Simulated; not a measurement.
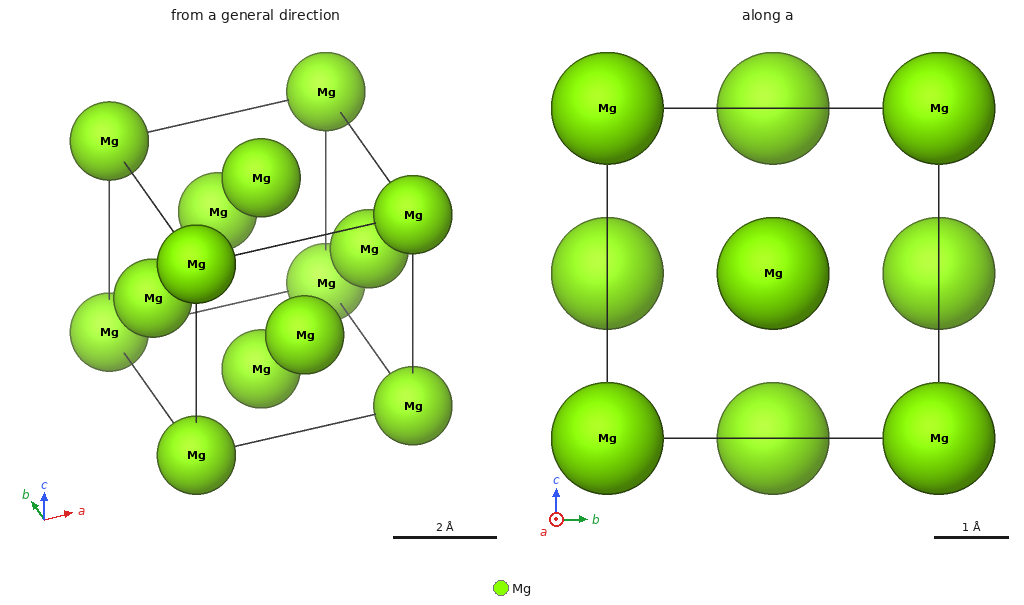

Drawn in the spheres-only manner and seen from a general direction and along the a axis. Thin lines show the drawn cell (a repeat of the simulation cell), with boundary atoms drawn in all their periodic places.

Edges and angles: a = 4.53 Å, b = 4.53 Å, c = 4.51 Å, α = 90.00°, β = 90.00°, γ = 90.00°.

Question: Count the atoms in the cell.

Answer: 4 (magnesium), counting shared atoms by their share.

Question: Which ideal structure underlies this cell?

Answer: Strictly the space group is I4/mmm (No. 139, within 0.01 Å). It is a distorted form of a face-centred cubic structure, space group Fm-3m (No. 225) within 0.25 Å: face-centred cubic (Cu type).

Provenance: a structure listed in the Materials Project, with elements exchanged, so it need not be a known form of the compound. Relaxation method: DFT PBE, scalar-relativistic, plane waves, PAW.

Run time: the PBE cell relaxation behind this needed 19 s (wall time) on one thread (processor not recorded). Launch command: `dft run input.yaml --threads 1 --pin off --max-ram 1331MiB --backend cpu --events-out ev --progress --plain --runs-dir out`. The program was a development build.
